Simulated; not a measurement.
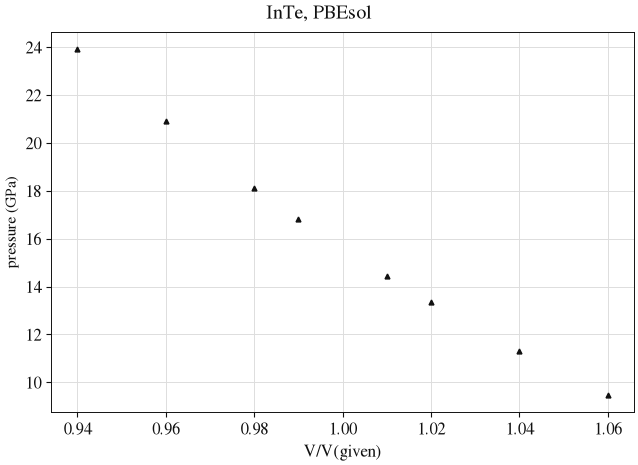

Pressure against V/V(given) for InTe, space group Fm-3m (No. 225).

V(given) is 24.01 Å³/atom.

The pressure falls from 23.9 GPa at V/V(given) 0.94 to 9.5 GPa at 1.06.

Computed with an electronic-structure code: periodic Kohn-Sham DFT of a crystal at fixed atoms, scaled to the stated factor times the given cell; pressure positive in compression. Level: PBEsol.

method all-electron PAW; relativity scalar; k mesh 10×10×10; occupations Fermi–Dirac; smearing width 0.03 eV; nucleus Gaussian.

Cell as given: a = 4.080 Å, b = 4.080 Å, c = 4.080 Å, α = 60.00°, β = 60.00°, γ = 60.00°; 2 atoms.

Keep in mind: no spin-orbit coupling on heavy atoms; the volumes run don't bracket the minimum of the energy, so any equilibrium value is extrapolated.

One of the inputs:
```
crystal:
  lattice:
    - [0.0, 2.894584788, 2.894584788]
    - [2.894584788, 0.0, 2.894584788]
    - [2.894584788, 2.894584788, 0.0]
  atoms:
    - { symbol: In, position: [0.0, 0.0, 0.0] }
    - { symbol: Te, position: [0.5, 0.5, 0.5] }
kpoints:
  mp_grid: { grid: [10, 10, 10] }
scf:
  occupations: { method: fermi_dirac, width: 0.03 }
hamiltonian:
  xc: pbesol
  pseudopotentials: { kind: all_electron, datasets: crystal }
output:
  forces: true
  stress: true
  eigenvalues: true
  efg: { contact_densities: true }
```

Launched with:
```bash
dft run input.yaml --threads 1 --pin off --max-ram 3072MiB --backend cpu --events-out ev --progress --plain --runs-dir out
```

Cost: 8 timed runs behind this (inputs of 2 atoms) took 4.6 to 5.8 s of wall time each (median 5.7 s), on one thread of Arm Neoverse V2 or Intel Xeon 6975P-C (Granite Rapids). The hosts were shared with other jobs. The program was a development build.
